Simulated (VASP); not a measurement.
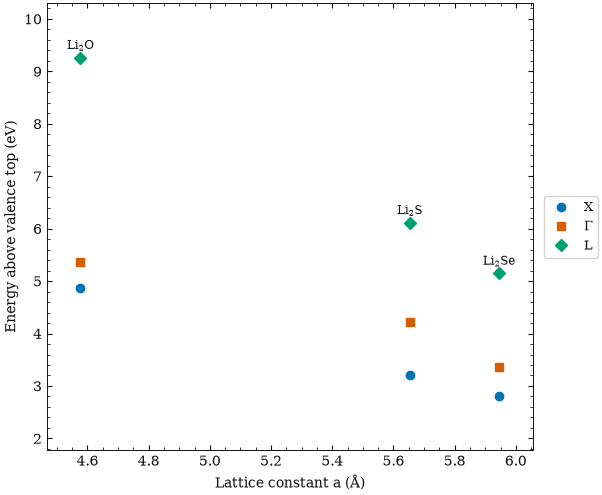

Lowest conduction level at each named k point, counted from the valence-band top at Γ, for three antifluorite-type crystals against the lattice constant, each in the cell that this method relaxed. All by VASP with PBEsol, without spin-orbit coupling, no moments; potentials: VASP PAW PBE potentials, release 64 (Li_sv, O) (Li2O); VASP PAW PBE potentials, release 64 (Li_sv, S) (Li2S); VASP PAW PBE potentials, release 64 (Se, Li_sv) (Li2Se).

Q: How does the value at Γ change from O to Se?

A: Li2O 5.37, Li2S 4.22 and Li2Se 3.37 eV: it falls at each step to the heavier element.

Q: With the valence top at Γ, which of these have their lowest conduction level there too?

A: Not one of them; Li2O has it at X, Li2S has it at X and Li2Se has it at X.

| compound | a (Å) | k mesh | X (eV) | Γ (eV) | L (eV) |
| --- | --- | --- | --- | --- | --- |
| Li2O | 4.577 | 10×10×10 | 4.87 | 5.37 | 9.27 |
| Li2S | 5.654 | 8×8×8 | 3.20 | 4.22 | 6.12 |
| Li2Se | 5.946 | 8×8×8 | 2.81 | 3.37 | 5.15 |

The PAW data sets were made with another functional. LDA, GGA and most meta-GGA functionals understate gaps. Li2S: the cell was derived from a database entry in an earlier step, so it needn't be the measured one. Li2Se: spin-orbit coupling is left out, which matters for Se.

Time and hardware: 3 timed runs behind this (PBEsol cell relaxation; inputs of 3 atoms) took 16 to 30 s of wall time each, on 1 to 2 MPI ranks of various Intel Xeon processors. Launch command of the longest: `mpirun -np 1 vasp_std > vasp.out`. The hosts were shared with other jobs, which can slow a run.
